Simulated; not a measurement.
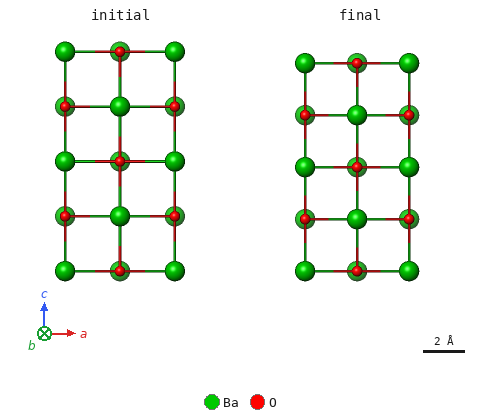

The structure of a crystal of BaO (set up in Fm-3m) before (left) and after (right) a relaxation, at one scale.

A ball-and-stick model of the conventional cell (4 times the calculation's cell), repeated 1 × 1 × 2 with one cell outlined, seen along the b axis. Lengths and directions refer to the drawn axes.

Case: relaxed at 20 GPa.

The calculation used an electronic-structure code, DFT LDA, scalar-relativistic, plane waves, PAW. Settings: plane-wave cutoff 420 eV; k-point mesh 8 × 8 × 8; occupations fixed; target pressure 20 GPa; no spin polarisation; cell and atoms relaxed; force threshold 0.001 eV/Å; at most 60 steps.

**Describe what moved and what it gained.**

No atom moves by more than 0.005 Å relative to the cell. Cell: a = b = c 5.434 → 5.150 Å (−5.2 %). Volume −14.9 %. Among the contacts that change: Ba–O 2.717 → 2.575 Å. The space group stays Fm-3m (No. 225). After 4 accepted moves (6 points after the start) the energy has risen by 161 meV per atom. With the target pressure of 20 GPa, the enthalpy E + pV changes by −212 meV per atom. All forces vanish by symmetry, so only the cell relaxes. The pressure goes from −0.01 to 20.00 GPa. At 2 points the geometry stayed and the basis and grid were re-selected for the new cell (energy shift of 3.7 meV per atom at most each time). The run took 14 s on 1 thread of Arm Neoverse N1, on a shared host, peak memory 0.32 GiB.
